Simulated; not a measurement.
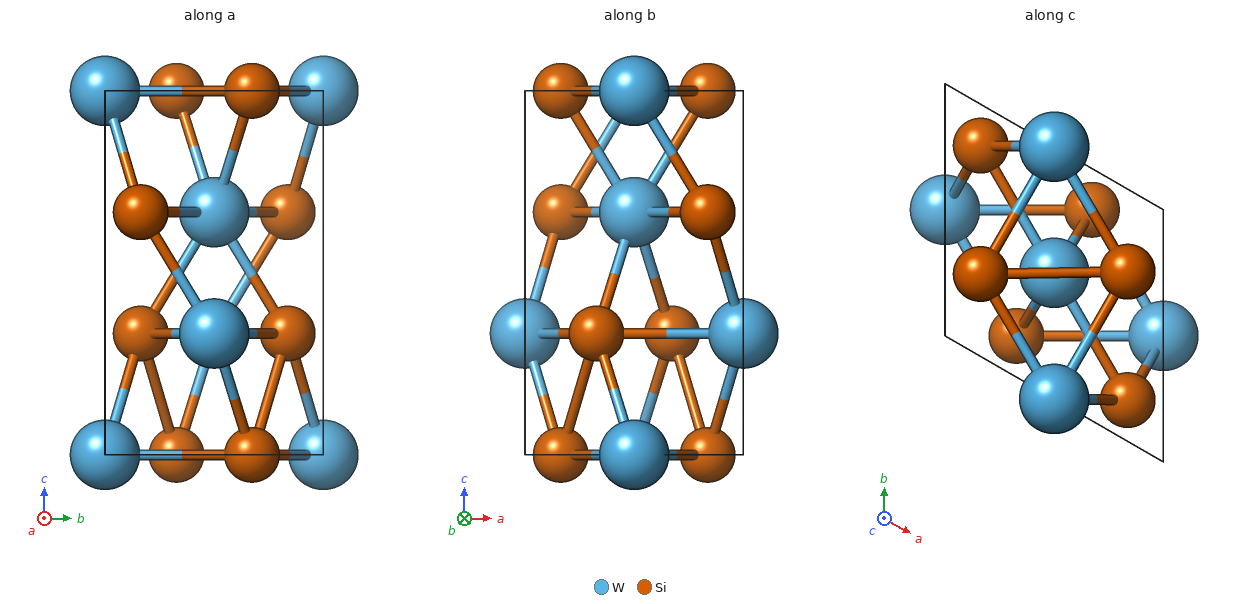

Crystal structure, ball-and-stick style, seen along the a axis, along the b axis and along the c axis. The conventional unit cell is drawn as a box.

Edges and angles: a = 4.58 Å, b = 4.58 Å, c = 6.61 Å, α = 90.00°, β = 90.00°, γ = 120.00°.

Question: Work out the formula from the picture.

Answer: Si2W. The cell holds 6 Si, 3 W, counting shared atoms by their share.

Question: Which of the 230 space groups is it?

Answer: P6_422 (No. 181), with W on 3c and Si on 6i.

The model was built from a structure as deposited in the Crystallography Open Database, with elements exchanged, so it need not be a known form of the compound. Earlier steps of the study, as a rule a relaxation of our own, may have changed the cell and positions, so they can lie some per cent off the listed ones. It was run through an electronic-structure code as a DFT input.

The run behind this (9 atoms in its input, 3 SCF iterations) took 3.4 min of wall time on 2 threads of AMD EPYC (Zen 3), with a peak memory of 0.81 GiB. The host was shared, so the time is rough. The program was a development build.
